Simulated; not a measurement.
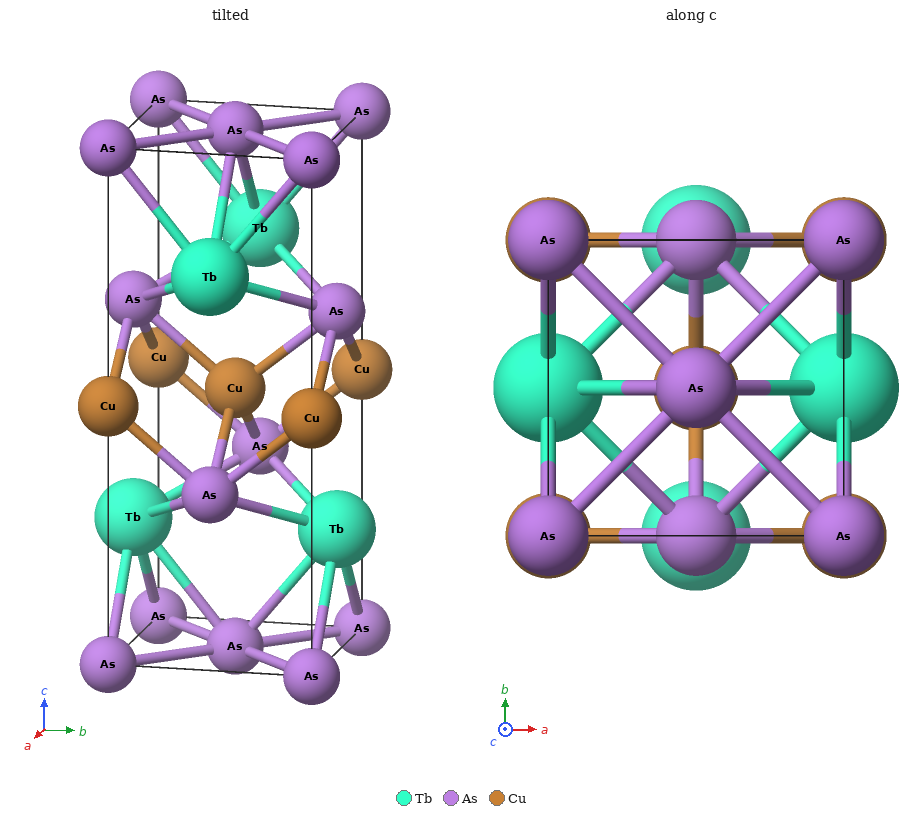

An orthographic ball-and-stick view of the structure, slightly off an axis and along the c axis. The outline marks the conventional unit cell.

The cell is given by a = 3.894 Å, b = 3.894 Å, c = 9.884 Å, α = 90.00°, β = 90.00°, γ = 90.00°.

> Find the formula by counting the atoms in the cell.

TbCuAs2. The cell holds 2 Tb, 2 Cu, 4 As, counting shared atoms by their share.

> Which space group does it belong to?

P4/nmm (No. 129), with Tb on 2c, As on 2a, As on 2c and Cu on 2b.

This is a measured structure from the Crystallography Open Database, scaled to 99.5 % of the listed volume, not relaxed. An electronic-structure calculation with the program was run on it.

Timing: the run behind this (8 atoms in its input) needed 2.5 min on one thread of AMD EPYC 9R45 (Zen 5), with a peak memory of 1.4 GiB. The host was shared, and the program was a development build.
